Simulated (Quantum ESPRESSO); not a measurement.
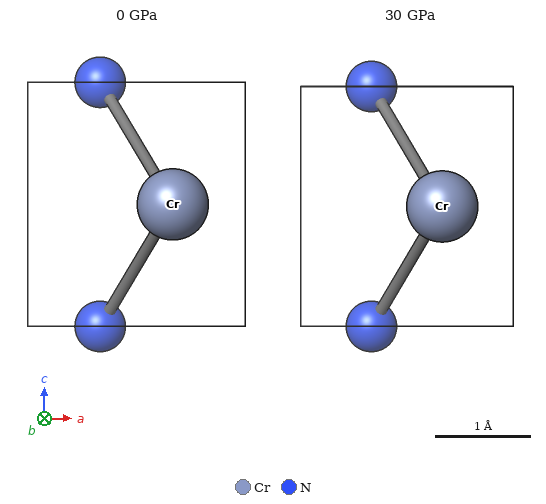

Crystalline CrN (set up in P-6m2), relaxed (cell and atoms) at several target pressures. The picture shows the first and the last member. Style: ball-and-stick. Shown: the cell of the calculation, along the b axis.

Computed with Quantum ESPRESSO 7.5: PBEsol, GBRV 1.5 PBEsol. (plane-wave cutoff 707.5 eV; k-point mesh 11 × 11 × 10; occupations fermi-dirac; smearing width 0.05 eV; collinear spin)

```
pressure (GPa)  volume (Å³/atom)  a (Å)  c (Å)
             0             7.801  2.648  2.570
             2             7.761  2.643  2.566
             5             7.703  2.635  2.562
            10             7.613  2.624  2.554
            20                 ?      ?      ?
            30             7.296  2.583  2.526
```

> Estimate the missing row from the others, and compare with the calculation.

Murnaghan's form V = V₀(1 + B′P/B₀)^(−1/B′), with V₀ = 7.801 Å³ from the row at zero pressure, fits the other rows with B₀ = 388 GPa and B′ = 4.23 (largest miss 0.001 Å³). At 20 GPa it gives 7.801 × (1 + 4.23 × 20/388)^(−1/4.23) = 7.446 Å³ per atom. The calculation gives 7.445 Å³/atom (a = 2.602 Å, c = 2.539 Å). The estimate is 0.001 Å³/atom too high. From the first member to the last: Cr–Cr 2.648 → 2.583 Å, Cr–Cr 2.570 → 2.526 Å, Cr–N 1.997 → 1.954 Å.

The whole series:

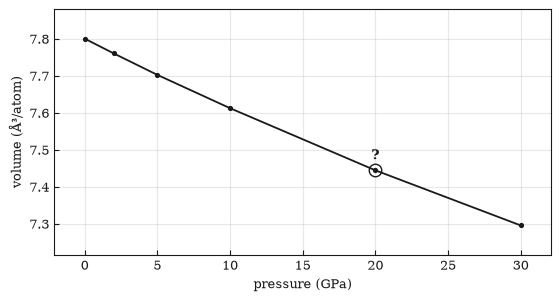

Whether another phase lies lower wasn't checked.

Limits of the set-up: only the magnetic order of this start and cell was tried (total moment 0.0 μB per cell).

Time and hardware: 6 timed runs behind this (PBEsol cell relaxation; inputs of 2 atoms) took 1.8 to 3.6 min of wall time each (median 2.1 min), on 2 MPI ranks of Intel Xeon at 2.7 GHz. Launch command: `OMP_NUM_THREADS=1 mpirun -n 2 pw.x -nk 2 -in pw.in > pw.out`. The hosts were shared, so the times are rough.
